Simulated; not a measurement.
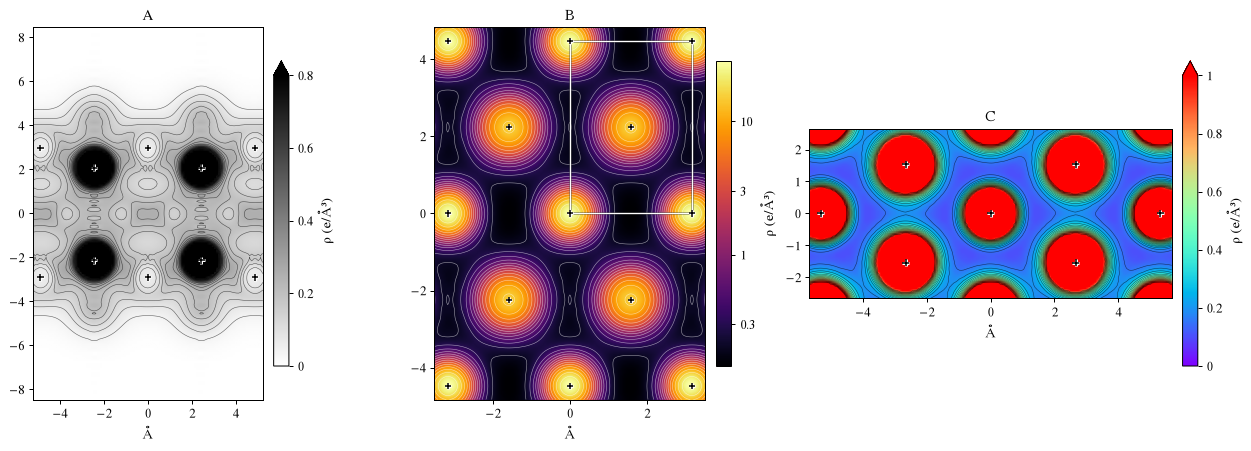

The valence charge density (pseudo) of 3 systems, each on a plane through atoms (crosses mark nuclei in the plane).

The calculation used DFT PBEsol, scalar-relativistic, plane waves, PAW.

System 1: Al$_{5}$Cu$_{2}$ (slab), the (11̄0) plane of the calculation cell, a cut from vacuum to vacuum. Computed without spin polarisation.

```cif
data_structure
_symmetry_space_group_name_H-M 'P 1'
_symmetry_Int_Tables_number 1
_cell_length_a 4.8278
_cell_length_b 4.8771
_cell_length_c 25.4755
_cell_angle_alpha 90.000
_cell_angle_beta 90.000
_cell_angle_gamma 119.667
_cell_volume 521.21
loop_
_atom_site_label
_atom_site_type_symbol
_atom_site_fract_x
_atom_site_fract_y
_atom_site_fract_z
_atom_site_occupancy
Al1 Al 0.40932 0.81864 0.33365 1
Al2 Al 0.09068 0.18136 0.33365 1
Al3 Al 0.75000 0.50000 0.38666 1
Cu1 Cu 0.75000 0.00000 0.41683 1
Cu2 Cu 0.25000 0.00000 0.41683 1
Al4 Al 0.25000 0.50000 0.44700 1
Al5 Al 0.90917 0.81835 0.50010 1
Al6 Al 0.59083 0.18165 0.50010 1
Al7 Al 0.25000 0.50000 0.55515 1
Cu3 Cu 0.25000 0.00000 0.58274 1
Cu4 Cu 0.75000 0.00000 0.58274 1
Al8 Al 0.75000 0.50000 0.61752 1
Al9 Al 0.41283 0.82567 0.66782 1
Al10 Al 0.08717 0.17433 0.66782 1
```

System 2: CaPd$_{5}$, the (001) plane of the conventional cell. Space group P6/mmm; changed on purpose from its base cell (uniaxial strain along c, a, b and atoms relaxed: -3.0 %); computed pressure about 2 GPa in this cell.

```yaml
crystal:
  lattice:
    - [5.31617, 0.00000, 0.00000]
    - [-2.65809, 4.60394, 0.00000]
    - [0.00000, 0.00000, 4.24963]
  atoms:
    - { symbol: Ca, position: [0.00000, 0.00000, 0.00000] }
    - { symbol: Pd, position: [0.50000, 0.00000, 0.50000] }
    - { symbol: Pd, position: [0.50000, 0.50000, 0.50000] }
    - { symbol: Pd, position: [0.00000, 0.50000, 0.50000] }
    - { symbol: Pd, position: [0.33333, 0.66667, 0.00000] }
    - { symbol: Pd, position: [0.66667, 0.33333, 0.00000] }
```

System 3: MnRh, the (101̄) plane of the conventional cell. Space group Pm-3m; changed on purpose from its base cell (equal strain along all axes, cell held, atoms relaxed: +6.0 %); computed pressure about −24 GPa in this cell; spin-polarised.

Match each panel to its system.

Answer. Panel A is system 1, Al$_{5}$Cu$_{2}$: the plane holds Al and Cu. Al–Cu (2.56 Å): ρ at the midpoint is about 0.29 e/Å³. Panel B is system 3, MnRh: the plane holds Mn and Rh. Mn–Rh (2.74 Å): the density is about 0.28 e/Å³ at the midpoint. Panel C is system 2, CaPd$_{5}$: the plane holds Ca and Pd. Ca–Pd (3.07 Å): ρ at the midpoint is about 0.14 e/Å³, with its minimum of 0.12 e/Å³ about 1.4 Å from Ca.

Wall-clock times: PBEsol single point (2 atoms), 23 s on one thread; PBEsol relaxation (14 atoms), 1.9 min on 2 threads; PBEsol cell relaxation (6 atoms), 4.9 min on one thread. They ran on Arm Neoverse V2. Launch command of the longest: `dft run input.yaml --threads 1 --pin off --max-ram 2560MiB --backend cpu --events-out ev --progress --plain --runs-dir out`. The times give a sense of scale, and aren't a controlled comparison. The hosts were shared, so the times are rough. The program was a development build.
